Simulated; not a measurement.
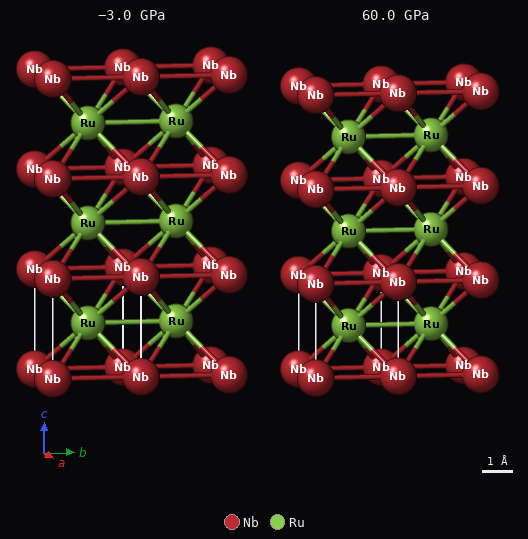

A crystal of NbRu (set up in P4/mmm), relaxed (cell and atoms) at several target pressures. The picture shows the first and the last member. The picture is a ball-and-stick view of the cell of the calculation, repeated 1 × 2 × 3 with one cell outlined, seen slightly off an axis.

Computed with an electronic-structure code: DFT PBE, scalar-relativistic, plane waves, PAW. Set-up: plane-wave cutoff 420 eV; k-point mesh 14 × 14 × 12 at −3.0 to 30.0, 14 × 14 × 14 at 60.0 GPa; occupations gaussian; smearing width 0.1 eV; no spin polarisation; cell and atoms relaxed; force threshold 0.008 eV/Å.

```json
{"pressure (GPa)": "−3.0", "volume (Å³/atom)": "16.197", "a (Å)": "3.072", "c (Å)": "3.433"}
{"pressure (GPa)": "0.0", "volume (Å³/atom)": "15.987", "a (Å)": "3.059", "c (Å)": "3.417"}
{"pressure (GPa)": "3.0", "volume (Å³/atom)": "?", "a (Å)": "?", "c (Å)": "?"}
{"pressure (GPa)": "8.0", "volume (Å³/atom)": "15.485", "a (Å)": "3.026", "c (Å)": "3.382"}
{"pressure (GPa)": "15.0", "volume (Å³/atom)": "15.107", "a (Å)": "3.001", "c (Å)": "3.355"}
{"pressure (GPa)": "30.0", "volume (Å³/atom)": "14.425", "a (Å)": "2.952", "c (Å)": "3.310"}
{"pressure (GPa)": "60.0", "volume (Å³/atom)": "13.394", "a (Å)": "2.875", "c (Å)": "3.241"}
```

> One row is withheld. What does the calculation give there?

Murnaghan's form V = V₀(1 + B′P/B₀)^(−1/B′), with V₀ = 15.987 Å³ from the row at zero pressure, fits the other rows with B₀ = 238 GPa and B′ = 3.81 (largest miss 0.004 Å³). At 3.0 GPa it gives 15.987 × (1 + 3.81 × 3.0/238)^(−1/3.81) = 15.791 Å³ per atom. The calculation gives 15.789 Å³/atom (a = 3.046 Å, c = 3.403 Å). The estimate is 0.002 Å³/atom too high. From the first member to the last: Nb–Nb 3.072 → 2.875 Å, Ru–Ru 3.072 → 2.875 Å, Nb–Nb 3.433 → 3.241 Å.

The whole series:

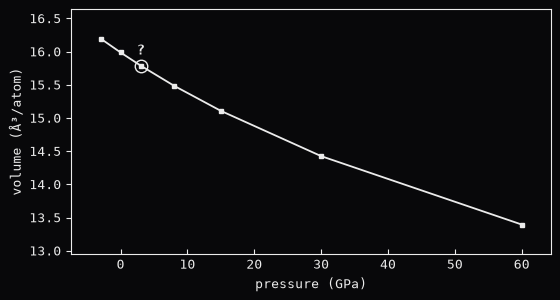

Run times: 7 of the runs behind this (inputs of 2 atoms) took 5.2 to 38 s of wall time each (median 32 s), on one thread of AMD EPYC 9R45 (Zen 5), where recorded. For example: PBE cell relaxation, 5.2 s. Some hosts were shared, and the program was a development build.
